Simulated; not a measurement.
**W11O24: single-point calculation (part 2 of 2)**

Continued. System: W11O24 (slab, 35 atoms in the cell). Method: DFT PBEsol, scalar-relativistic, plane waves, PAW, no spin polarisation; cutoff 420 eV, 13×3×1 k-mesh, Gaussian smearing of 0.1 eV. The structure derives from an entry of the Crystallography Open Database. It belongs to a series of runs on one base structure; here: (2 1 0) slab cut from the bulk.

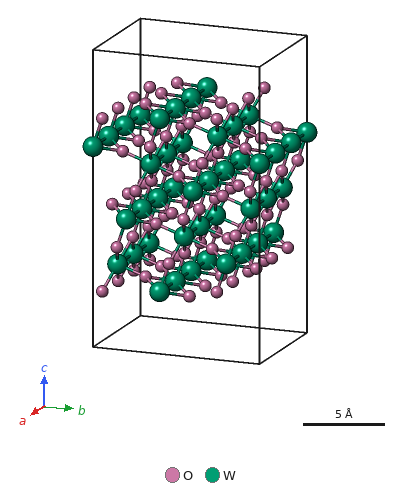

The input geometry (ball-and-stick view of the 3 × 1 repeat of the cell, with the vacuum cut short, seen slightly off an axis). An atom can appear more than once, as a periodic image.

### Output, continued
```
  k-point 0: bands = ["-72.3270", "-72.3270", "-72.3158", "-72.3158", "-72.1985", "-72.1985", "-72.1327", "-72.1004", "-72.1004", "-71.7707", "-71.7707", "-36.8667", "-36.8666", "-36.7590", "-36.7581", "-36.7307", "-36.7307", "-36.7158", "-36.7138", "-36.6381", "-36.5810", "-36.5792", "-36.5042", "-36.4785", "-36.4784", "-36.4766", "-36.4620", "-36.3416", "-36.3416", "-36.1221", "-36.1221", "-36.0428", "-36.0369", "-35.9665", "-35.9664", "-35.9162", "-35.9162", "-35.8737", "-35.8737", "-35.7375",
      "-35.7316", "-35.7293", "-35.5198", "-35.5198", "-18.0091", "-17.7100", "-17.5694", "-17.4905", "-17.3529", "-17.2965", "-17.1687", "-16.9782", "-16.9702", "-16.9233", "-16.8533", "-16.5387", "-16.5183", "-16.4887", "-16.3246", "-16.2086", "-15.9745", "-15.9529", "-14.6380", "-14.6365", "-14.4777", "-14.4773", "-12.9527", "-12.9333", "-6.4071", "-6.1710", "-6.0561", "-6.0176", "-5.7643", "-5.5778", "-5.5243", "-5.0960", "-5.0764", "-5.0487", "-4.9695", "-4.8341",
      "-4.3632", "-3.9242", "-3.7746", "-3.7208", "-3.5392", "-3.4949", "-3.3232", "-3.2574", "-3.1716", "-3.1337", "-2.9616", "-2.7386", "-2.6671", "-2.6016", "-2.5904", "-2.4584", "-2.4566", "-2.3808", "-2.2535", "-2.2432", "-2.1171", "-2.1136", "-1.9870", "-1.9820", "-1.8771", "-1.8700", "-1.6566", "-1.5062", "-1.3511", "-1.2715", "-1.1452", "-1.0483", "-1.0248", "-0.8564", "-0.8246", "-0.7895", "-0.7634", "-0.7474", "-0.7436", "-0.6884",
      "-0.6456", "-0.4766", "-0.3923", "-0.1981", "-0.1509", "-0.1258", "-0.0557", "-0.0117", "0.1117", "0.3633", "0.4291", "0.4387", "0.5366", "0.5440", "0.7943", "0.8990", "0.9046", "1.0923", "1.1016", "1.1098", "1.1805", "1.2426", "1.5316", "1.8430", "1.8596", "1.9640", "1.9651", "2.2439", "2.2576", "3.0916", "3.1848", "3.3198", "3.7501", "3.8771", "4.3607", "4.6188", "4.6283", "4.6553", "4.8138", "4.8448",
      "4.9106", "5.0038", "5.0850", "5.2262", "5.2262", "5.2566", "5.3595", "5.4245", "5.5633", "5.6575", "5.8689", "5.9590", "6.3478", "6.4775", "6.8682", "7.1075", "7.5285", "7.5982", "7.8030", "7.8504", "8.0989", "8.1115", "8.1216", "8.1237"]
  k-point 1: bands = ["-72.3270", "-72.3270", "-72.3158", "-72.3158", "-72.1985", "-72.1985", "-72.1327", "-72.1004", "-72.1004", "-71.7707", "-71.7707", "-36.8667", "-36.8666", "-36.7594", "-36.7580", "-36.7306", "-36.7306", "-36.7158", "-36.7138", "-36.6379", "-36.5809", "-36.5793", "-36.5042", "-36.4785", "-36.4784", "-36.4772", "-36.4615", "-36.3416", "-36.3416", "-36.1221", "-36.1221", "-36.0428", "-36.0369", "-35.9665", "-35.9664", "-35.9162", "-35.9162", "-35.8737", "-35.8737", "-35.7375",
      "-35.7315", "-35.7294", "-35.5198", "-35.5198", "-17.9504", "-17.7054", "-17.6869", "-17.4183", "-17.4038", "-17.3398", "-17.2107", "-17.0002", "-16.8905", "-16.8736", "-16.7519", "-16.5626", "-16.5423", "-16.5192", "-16.3029", "-16.2143", "-15.9882", "-15.9685", "-14.6378", "-14.6367", "-14.4771", "-14.4767", "-12.9535", "-12.9342", "-6.3197", "-6.1999", "-6.1700", "-5.9662", "-5.7737", "-5.5660", "-5.5135", "-5.0858", "-5.0423", "-5.0003", "-4.9070", "-4.8133",
      "-4.4828", "-4.2439", "-3.8532", "-3.7327", "-3.5020", "-3.4668", "-3.3278", "-3.2252", "-3.2029", "-2.9462", "-2.9154", "-2.6564", "-2.6018", "-2.5934", "-2.5902", "-2.4680", "-2.3712", "-2.2719", "-2.2432", "-2.1154", "-2.1132", "-2.0975", "-1.9851", "-1.9731", "-1.8797", "-1.8733", "-1.7454", "-1.5876", "-1.4958", "-1.4825", "-1.1739", "-1.1403", "-1.0568", "-0.9407", "-0.8997", "-0.8696", "-0.7438", "-0.6836", "-0.6349", "-0.6322",
      "-0.5369", "-0.3806", "-0.3218", "-0.1593", "-0.1499", "-0.1268", "-0.1060", "-0.0428", "0.1114", "0.3430", "0.4144", "0.4317", "0.4968", "0.5164", "0.8272", "0.9007", "0.9056", "1.0859", "1.0927", "1.0984", "1.1751", "1.3036", "1.5638", "1.8357", "1.8676", "1.9589", "1.9603", "2.2538", "2.2557", "3.0910", "3.1836", "3.4712", "3.7220", "3.9166", "4.2801", "4.4271", "4.6188", "4.6276", "4.6782", "4.8169",
      "4.9625", "5.0723", "5.1327", "5.2175", "5.2272", "5.2529", "5.3431", "5.4218", "5.5643", "5.7662", "5.9601", "6.1186", "6.2920", "6.4776", "6.7050", "7.2830", "7.5447", "7.6529", "7.7815", "7.9246", "7.9566", "8.1156", "8.1194", "8.1209"]
  k-point 2: bands = ["-72.3222", "-72.3222", "-72.3110", "-72.3110", "-72.1937", "-72.1937", "-72.1279", "-72.0956", "-72.0956", "-71.7659", "-71.7659", "-36.8590", "-36.8589", "-36.7514", "-36.7505", "-36.7232", "-36.7232", "-36.7040", "-36.7020", "-36.6299", "-36.5736", "-36.5719", "-36.4916", "-36.4667", "-36.4666", "-36.4645", "-36.4510", "-36.3299", "-36.3299", "-36.1100", "-36.1100", "-36.0416", "-36.0415", "-36.0359", "-36.0300", "-35.9905", "-35.9905", "-35.9480", "-35.9480", "-35.8122",
      "-35.8069", "-35.8048", "-35.5950", "-35.5950", "-17.9298", "-17.6387", "-17.5060", "-17.4257", "-17.2967", "-17.2416", "-17.1088", "-16.9309", "-16.9266", "-16.8794", "-16.8094", "-16.5365", "-16.5191", "-16.4837", "-16.3377", "-16.2201", "-15.9905", "-15.9712", "-14.6310", "-14.6299", "-14.4728", "-14.4725", "-12.9220", "-12.9047", "-6.2519", "-6.0311", "-5.9242", "-5.8913", "-5.6525", "-5.4272", "-5.4232", "-5.0218", "-4.9959", "-4.9732", "-4.8946", "-4.6958",
      "-4.2938", "-4.0011", "-3.8974", "-3.8257", "-3.6812", "-3.5209", "-3.5112", "-3.4972", "-3.4471", "-3.2595", "-3.1312", "-2.9641", "-2.7338", "-2.7095", "-2.3856", "-2.3726", "-2.3329", "-2.3130", "-2.2526", "-2.2105", "-2.1359", "-2.1214", "-2.0551", "-2.0180", "-1.8025", "-1.7098", "-1.5573", "-1.5196", "-1.3078", "-1.2899", "-1.2159", "-1.1723", "-1.1164", "-1.0158", "-1.0050", "-0.9153", "-0.9129", "-0.9079", "-0.8502", "-0.8452",
      "-0.7528", "-0.6512", "-0.6428", "-0.4986", "-0.4596", "-0.1763", "-0.1115", "-0.0051", "0.3573", "0.4313", "0.4404", "0.6330", "0.6928", "0.7772", "0.7893", "0.8424", "0.8978", "0.9224", "1.1236", "1.2767", "1.4299", "1.4980", "1.7317", "1.9303", "1.9504", "2.1890", "2.1928", "2.3489", "2.3540", "2.9042", "2.9974", "3.2803", "3.7208", "3.8753", "4.2746", "4.4172", "4.4328", "4.5202", "4.5641", "4.7729",
      "4.7846", "4.9035", "4.9187", "5.0529", "5.0709", "5.1920", "5.2050", "5.3372", "5.5384", "5.6241", "5.8202", "5.8391", "6.2916", "6.3265", "6.8107", "7.2831", "7.6944", "7.7661", "7.8549", "7.8676", "8.0139", "8.0824", "8.0949", "8.1513"]
  k-point 13: bands = ["-72.2436", "-72.2436", "-72.2332", "-72.2332", "-72.1154", "-72.1154", "-72.0497", "-72.0169", "-72.0169", "-71.6865", "-71.6865", "-37.1686", "-37.1685", "-37.1039", "-37.1039", "-37.0618", "-37.0617", "-36.9384", "-36.9368", "-36.9334", "-36.7358", "-36.7358", "-36.7271", "-36.7268", "-36.6226", "-36.6224", "-36.5960", "-36.5960", "-36.4968", "-36.4949", "-36.4948", "-36.4568", "-36.4567", "-36.2811", "-36.2693", "-36.2693", "-36.2608", "-36.2607", "-36.1327", "-36.1327",
      "-35.9182", "-35.9174", "-35.9055", "-35.9055", "-17.1017", "-17.1005", "-17.0303", "-16.8919", "-16.8270", "-16.8046", "-16.6686", "-16.6268", "-16.6037", "-16.4720", "-16.3835", "-16.1584", "-16.1359", "-16.1329", "-15.9135", "-15.8761", "-15.5927", "-15.5800", "-14.2511", "-14.2511", "-14.1111", "-14.1110", "-12.3910", "-12.3728", "-5.5871", "-5.5343", "-5.4964", "-5.4844", "-5.4351", "-5.4216", "-5.3281", "-5.3121", "-5.1544", "-5.1393", "-5.0965", "-5.0537",
      "-4.9013", "-4.8621", "-4.7860", "-4.7413", "-4.6724", "-4.6034", "-4.4010", "-4.3535", "-4.3077", "-4.0469", "-3.8886", "-3.8094", "-3.7661", "-3.6825", "-3.6112", "-3.3375", "-3.1938", "-3.0590", "-2.8780", "-2.7362", "-2.6337", "-2.5775", "-2.3292", "-2.2852", "-2.1973", "-2.1250", "-2.0964", "-1.9801", "-1.9151", "-1.8068", "-1.7391", "-1.6917", "-1.6268", "-1.5635", "-1.5034", "-1.3929", "-1.3812", "-1.2632", "-1.1798", "-1.1516",
      "-1.0550", "-0.9588", "-0.8811", "-0.7626", "-0.6249", "-0.5763", "-0.1873", "-0.1812", "0.0111", "0.0149", "0.0489", "0.0901", "0.5044", "0.5390", "0.9364", "0.9737", "1.4523", "1.5835", "1.6253", "1.7858", "2.1813", "2.3370", "2.3749", "2.6748", "2.8953", "2.9820", "3.0149", "3.1549", "3.3541", "3.4581", "3.6090", "3.7581", "3.8707", "4.1186", "4.3802", "4.5841", "4.6589", "4.7365", "4.9570", "5.0627",
      "5.0725", "5.1282", "5.2729", "5.5093", "7.0613", "7.1714", "7.2255", "7.2732", "7.3625", "7.4712", "7.4881", "7.5992", "7.6481", "7.6563", "7.7760", "7.8563", "7.8753", "7.9442", "7.9908", "8.0138", "8.2420", "8.3277", "8.8744", "9.2010"]
```

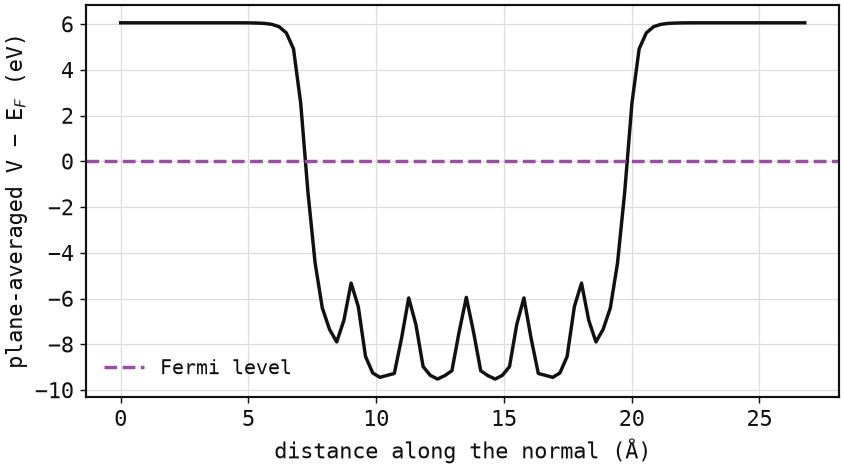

Plane average of the electrostatic potential energy of an electron across the cell, from the Fermi level. The vacuum level lies 6.06 eV above the Fermi level.

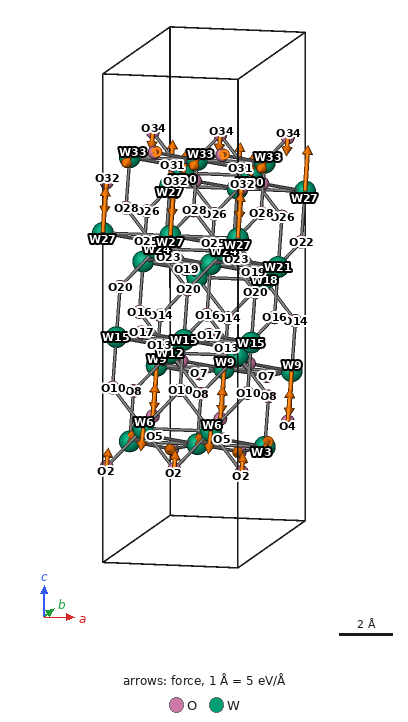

Forces on the atoms as orange arrows (ball-and-stick view of the 2 × 1 repeat of the cell, with the vacuum cut short, seen slightly off an axis; atoms are numbered from 1 in the order of the input); the smallest are left out. The largest act on W9, W27 (9.01 eV/Å); O4, O32 (6.52 eV/Å); W3, W33 (4.72 eV/Å); W6, W30 (4.71 eV/Å), among others. The geometry is not a stationary point of this energy.

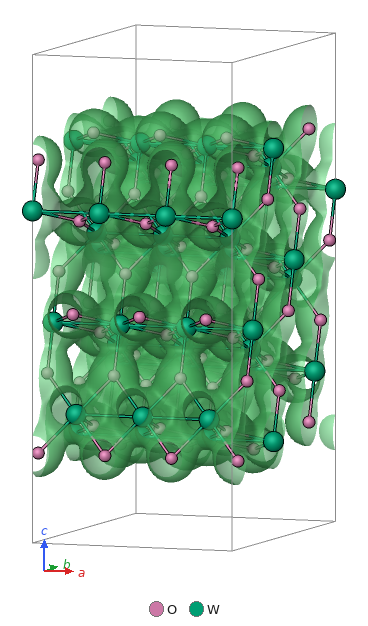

Isosurface of the valence charge density (pseudo) at 0.4 e/Å³ (green), seen slightly off an axis. Sticks mark near contacts. At this value the density is joined into sheets; it holds about 90 % of the electrons treated as valence (semicore included). On the grid the lowest density along these lines, outside the cores, is 1 e/Å³ (W–O, 1.96 Å), 0.46 e/Å³ (W–W, 2.67 Å) and 0.76 e/Å³ (W–O, 2.04 Å). The plotted fields are those of the smooth pseudo-waves, so they aren't physical inside the PAW spheres.

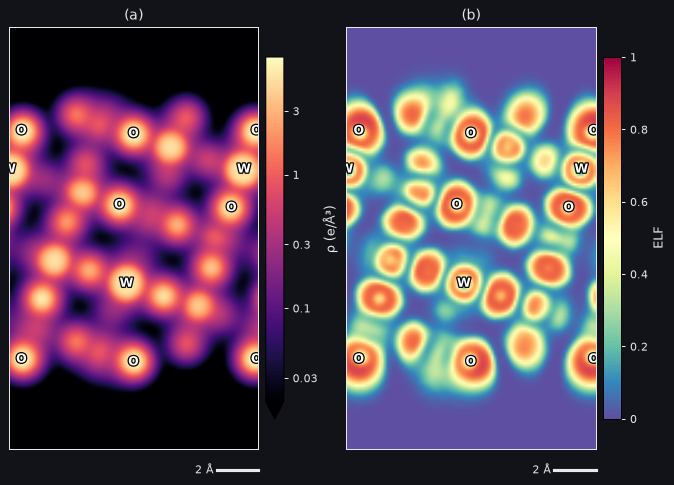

(a) valence pseudo-density; (b) ELF on the (11̄0) plane of the calculation cell, a cut from vacuum to vacuum. Atoms in the plane: O and W. W–O (1.96 Å): the density is about 1 e/Å³ at the midpoint; the ELF is about 0.25 at the midpoint; no shared pair; the contact is polar. The density dies away to nearly zero in the vacuum. The strong features right at W lie inside the PAW spheres (semicore, d or f shells) and say nothing about bonding.

The PBEsol single point behind this (35 atoms in its input) took 73 s (wall time) on 4 threads of Intel Xeon Platinum 8375C (Ice Lake), with a peak memory of 3.6 GiB. Command: `dft run input.yaml --threads 4 --pin off --max-ram 10240MiB --backend cpu --events-out ev --progress --plain --runs-dir out`. The host was shared, and the program was a development build.
